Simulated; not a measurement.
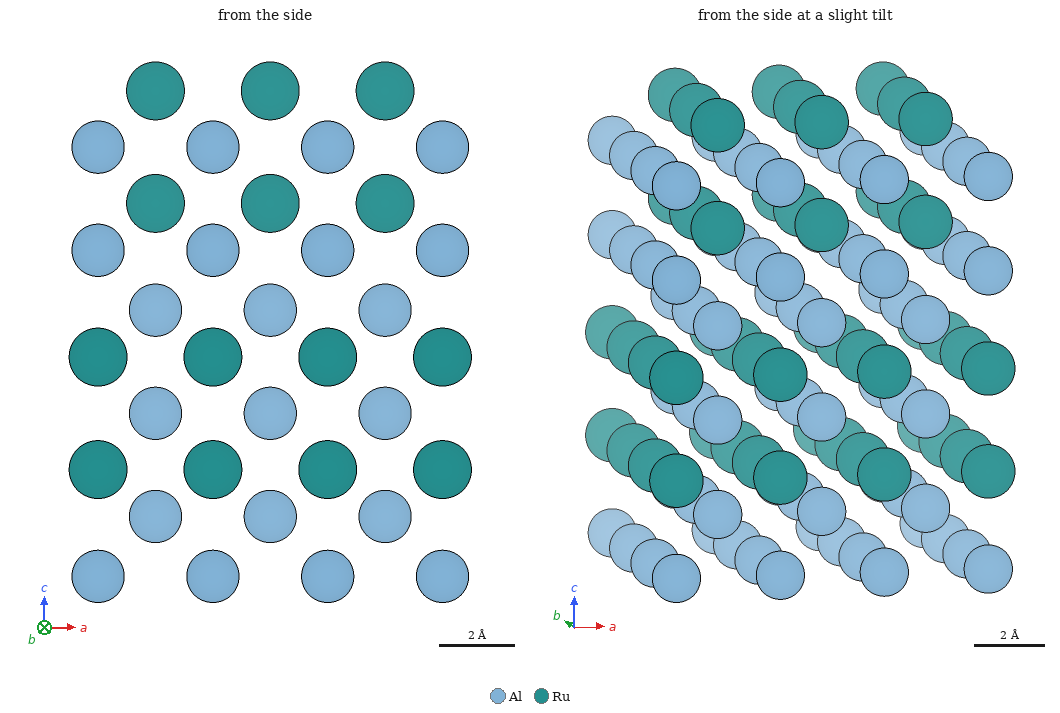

A spheres-only picture of a periodic slab, seen from the side and from the side at a slight tilt. The surface normal points up in side views; the vacuum is left out. 3×3 cells are drawn in the plane, with atoms at the edges repeated.

The cell holds 6 Al, 4 Ru.

Q: Which species face the vacuum on either side?

A: The top face ends in Ru, the bottom face in Al. The faces differ, so the slab can carry a dipole.

Q: What is its extent along the surface normal?

A: About 13 Å from the lowest to the highest atom.

Q: Give the sequence of planes from the top.

A: Ten planes: Ru / Al / Ru / Al / Al / Ru / Al / Ru / Al / Al.

The model was built from a structure listed in the Materials Project. The crystal was then opened or pressed together across a cut. A calculation with the program used it as input.

At this level of theory the run's own cell isn't at rest (forces up to 1.0 eV/Å), so its distances can differ from those at equilibrium, the more so the softer the solid.

Timing: the PBEsol single point behind this (10 atoms in its input) took 35 s of wall time on 2 threads of Intel Xeon Platinum 8259CL (Skylake/Cascade Lake), with a peak memory of 0.94 GiB. The host was shared, and the program was a development build.
